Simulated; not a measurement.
Take the following structure.

```
C
1.0
     2.44555    0.00000    0.00000
     0.00000    4.23346    0.00000
     0.00000    0.00000    6.73493
C
8
Cartesian
  1.2228 2.8224 3.3675
  0.0000 3.5278 3.3675
  1.2228 0.7057 0.0000
  0.0000 1.4110 0.0000
  0.0000 2.8224 0.0000
  1.2228 3.5278 0.0000
  0.0000 0.7057 3.3675
  1.2228 1.4110 3.3675
```

> What would you see if this were drawn?

The element is carbon. The symmetry is that of Fmmm (No. 69), on a face-centred orthorhombic lattice. The cell holds eight atoms. Around each C lie three C in a trigonal planar arrangement at 1.41 Å. The contacts within bonding distance build C layers parallel to (001).

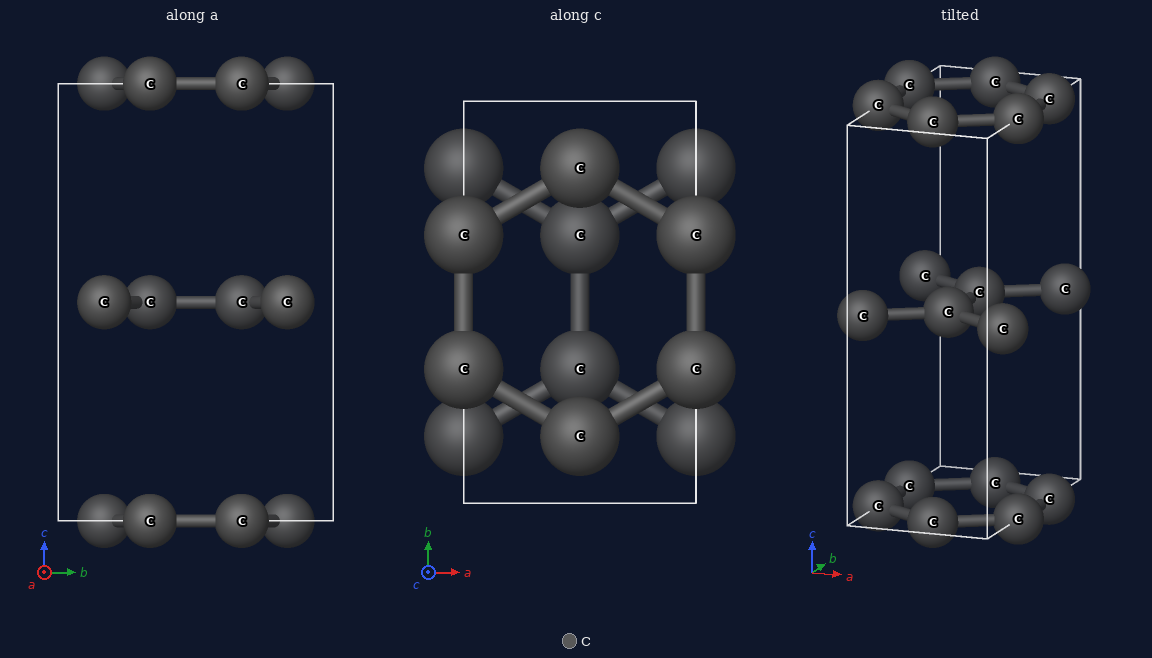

This ball-and-stick model is shown along the a axis, along the c axis and slightly off an axis. The outline marks the conventional unit cell. Colours: carbon dark grey.

Its origin is a structure listed in the Materials Project. The structure drawn was relaxed with DFT LDA, scalar-relativistic, plane waves, PAW.

The LDA cell relaxation behind this (4 atoms in its input) took 76 s on one thread of virtual AMD Turin (Zen 5), with a peak memory of 0.48 GiB. The host was shared with other jobs. The program was a development build.
